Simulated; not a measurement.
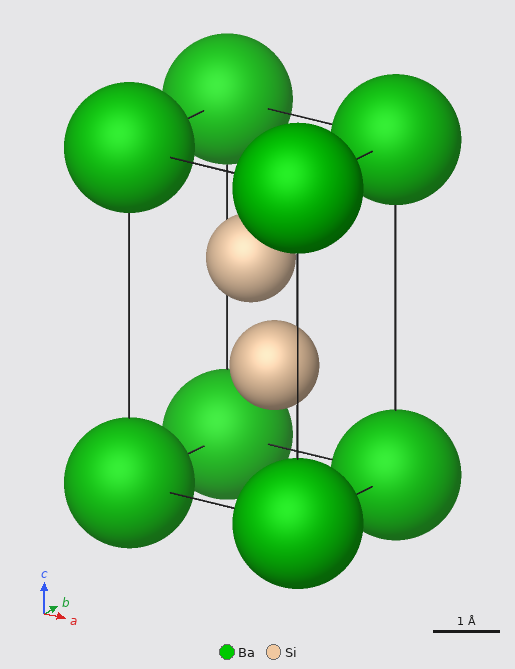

Spheres-only drawing of the structure, looking slightly off an axis. The conventional unit cell is outlined; an atom on or near a face, edge or corner is repeated at each equivalent position.

Q: Work out the formula from the picture.

A: BaSi2. The cell holds 1 Ba, 2 Si, counting shared atoms by their share.

Q: What lattice type does the structure have?

A: Primitive hexagonal lattice; the crystal system is trigonal.

Q: Which space group does it belong to?

A: P-3m1 (No. 164), with Ba on 1a and Si on 2d.

Provenance: a measured structure from the Crystallography Open Database, with elements exchanged, so it need not be a known form of the compound. The cell was then strained or its atoms displaced on purpose. It went into a calculation with the program.

At this level of theory the cell isn't at rest (force components up to 2.5 eV/Å), so its distances can differ from those at equilibrium, the more so the softer the solid.

Timing: the PBEsol single point behind this (3 atoms in its input) took 8.2 s of wall time on one thread (processor not recorded). The program was a development build.
